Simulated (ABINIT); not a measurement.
# Run report: Ta, single-point calculation

- system: Ta (Im-3m, 1 atom in the cell)
- method: Kohn-Sham DFT of a periodic cell, PBE, JTH PAW PBE v2.0, no spin polarisation (ABINIT 10.8.3)

The structure derives from an entry of the Crystallography Open Database.

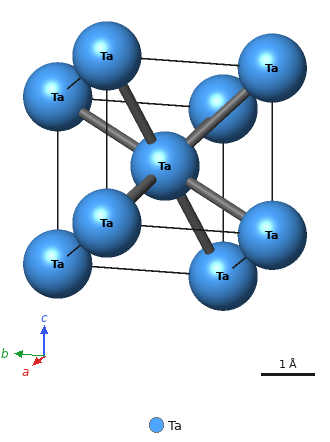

The input geometry (ball-and-stick view of the cell 2 times as large as that of the calculation, set on its symmetry axes, seen at an oblique angle).

Input
```python
import json, os
import numpy as np
from ase.units import GPa
from ase.calculators.abinit import Abinit, AbinitProfile
from ase.io import read

atoms = read('Ta.xyz')

profile = AbinitProfile(command='abinit', pp_paths=[os.path.abspath('pseudos')])
params = dict(
    pps='pawxml', xc='PBE',
    ecut=408.1708,
    pawecutdg=816.3416,
    kptopt=1,
    ngkpt=[11, 11, 11],
    nshiftk=1,
    shiftk=[0.0, 0.0, 0.0],
    ixc=11,
    nband=11,
    occopt=3,
    tsmear=0.05,
    nstep=100,
    tolvrs=1e-09,
    prtwf=0,
    prtden=0,
)

atoms.calc = Abinit(profile=profile, directory='run', **params)
energy = atoms.get_potential_energy()
forces = atoms.get_forces()
stress = atoms.get_stress()
print(f'energy {energy:.6f} eV')
print('forces (eV/A)')
print(np.round(forces, 5))
print('stress (GPa, Voigt, tension positive)', np.round(stress / GPa, 4))
json.dump(dict(energy=energy, forces=forces.tolist(), stress=stress.tolist(), cell=atoms.cell.tolist(), frac=atoms.get_scaled_positions(wrap=False).tolist()), open('results.json', 'w'))
```

File Ta.xyz
```
1
Lattice="-1.6512800000 1.6512800000 1.6512800000 1.6512800000 -1.6512800000 1.6512800000 1.6512800000 1.6512800000 -1.6512800000" Properties=species:S:1:pos:R:3 pbc="T T T"
Ta     0.0000000000      0.0000000000      0.0000000000
```

File abinit.in
```
ecut 408.1708 eV
ixc 11
kptopt 1
natom 1
nband 11
ngkpt
11 11 11
nshiftk 1
nsppol 1
nstep 100
occopt 3
pawecutdg 816.3416 eV
prtden 0
prtwf 0
shiftk
0.0 0.0 0.0
tolvrs 1e-09
tsmear 0.05 eV
#Definition of the unit cell
acell
1.00000000000000 1.00000000000000 1.00000000000000 Angstrom
rprim
-1.65128000000000 1.65128000000000 1.65128000000000
1.65128000000000 -1.65128000000000 1.65128000000000
1.65128000000000 1.65128000000000 -1.65128000000000
chkprim 0 # Allow non-primitive cells
#Definition of the atom types
ntypat 1
znucl 73
#Enumerate different atomic species
typat
 1
pseudos "./pseudos/Ta.GGA_PBE-JTH.xml"
#Definition of the atoms
xcart
0.00000000000000 0.00000000000000 0.00000000000000
chkexit 1 # abinit.exit file in the running directory terminates after the current SCF
```

Machine: 1 thread of Intel Xeon (Granite Rapids), 64 GiB of memory available, shared host.

Command:
```bash
python run.py
```

Output
```
energy -1604.653355 eV
forces (eV/A)
[[-0. -0. -0.]]
stress (GPa, Voigt, tension positive) [-0.9509 -0.9509 -0.9509  0.      0.      0.    ]
```

Summary

- outcome: converged
- space group (tolerance 0.01 Å): Im-3m (229)
- electrons treated: 13
- free energy: −1604.6538 eV
- Fermi energy: 1.086 eV
- gap on the k-point mesh: none (metallic)
- pressure: 0.95 GPa
- largest force (length of the vector): under 0.001 eV/Å
- wall time: 5.2 s
- peak memory: 0.09 GiB

Remarks

Spin–orbit coupling is left out, which matters for Ta.
